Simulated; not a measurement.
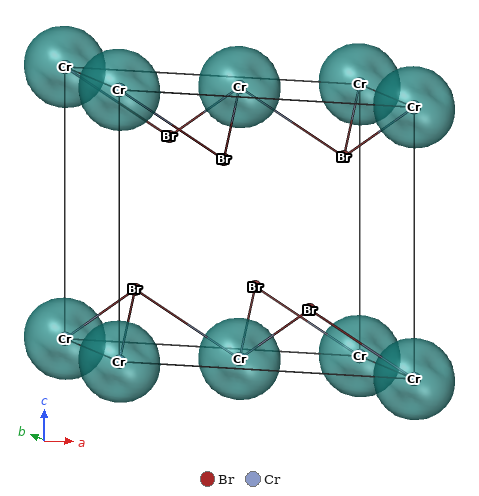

Figure. CrBr2. Isosurface of the spin density at +0.2 e/Å³ (teal), seen slightly off an axis. Sticks mark near contacts.

Space group C2/m; a structure from a database of computed crystals, not necessarily the ambient phase; not relaxed (largest force 0.5 eV/Å); computed pressure about −2 GPa in this cell; spin-polarised.

The calculation used Kohn-Sham DFT of a periodic cell, PBE, built-in PAW.

The density is the valence pseudo-density of a PAW calculation; it isn't the true density close to the nuclei.

```
Br Cr
1.0
     7.63623    0.00000    0.00000
     0.00000    3.73393    0.00000
    -0.74110    0.00000    6.59276
Br Cr
4 2
Direct
  0.35423 0.00000 0.76677
  0.85423 0.50000 0.76677
  0.14577 0.50000 0.23323
  0.64577 0.00000 0.23323
  0.00000 0.00000 0.00000
  0.50000 0.50000 0.00000
```

Question: Which atoms carry the moments, and with what signs?

Answer: The spin density sits on Cr: +3.6 μB (×2) in one cell of 6 atoms: parallel moments, as they must be, since the calculation's own cell holds one magnetic site. The cell of the calculation (3 atoms) carries 4.0 μB of net spin moment.

Timing: a run of the PBE single point behind this (3 atoms in its input) took 18 s (wall time) on one thread of Intel Xeon at 2.3 GHz, with a peak memory of 0.54 GiB. Command: `dft run input.yaml --threads 1 --pin off --max-ram 3584MiB --backend cpu --events-out ev --progress --plain --runs-dir out`. The host was shared with other jobs. The program was a development build.
